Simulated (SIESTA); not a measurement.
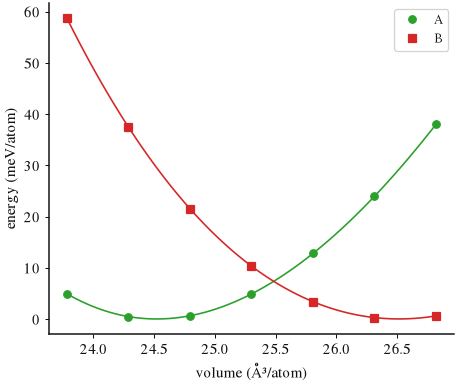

The figure compares two calculations of the energy against volume, each curve from its own zero. The first is for CdGeAs₂, space group I-42d (No. 122).

The cell holds 8 atoms.

Computed with SIESTA 5.4.2: DFT in numerical atomic orbitals with pseudopotentials, no spin polarisation; energies at scaled volumes of the given cell, shape and fractions fixed, counted from the fit's minimum, third-order Birch-Murnaghan fit. Level: PBE.

| setting | value |
| --- | --- |
| k mesh | 6×6×6 |
| occupations | Fermi–Dirac |
| smearing width | 0.05 eV |
| potentials | PseudoDojo 0.4 standard, converted to PSML, two zetas on semicore shells |
| program settings | basis DZP, mesh cutoff 800 Ry |

In the second, the level changes from PBE to LDA. The second calculation uses k mesh 4×4×4.

### Which of A and B is the second calculation, and what did the change do?

A. The equilibrium volume falls from 26.51 to 24.52 Å³/atom (−7.5 %) and the bulk modulus rises from 54.6 to 66.9 GPa (+23 %). As usual, the local density approximation binds more tightly than this gradient-corrected functional.

For both, limits of the calculation: mulliken charges of long orbitals; the atomic fractions, and in a volume scan the shape, are frozen while scaling, which makes layered, chain and framework solids too stiff.

V0 and the bulk modulus come from third-order Birch–Murnaghan fits.

Wall time of the runs with 8 atoms in the input: LDA single point (7 runs), 2.2 to 2.6 min each; PBE single point (7 runs), 2.9 to 3.3 min each; LDA equation of state, 16 min; PBE equation of state, 22 min. They ran on one thread of Arm Neoverse V2. This isn't a like-for-like benchmark. The hosts were shared with other jobs, which can slow a run.
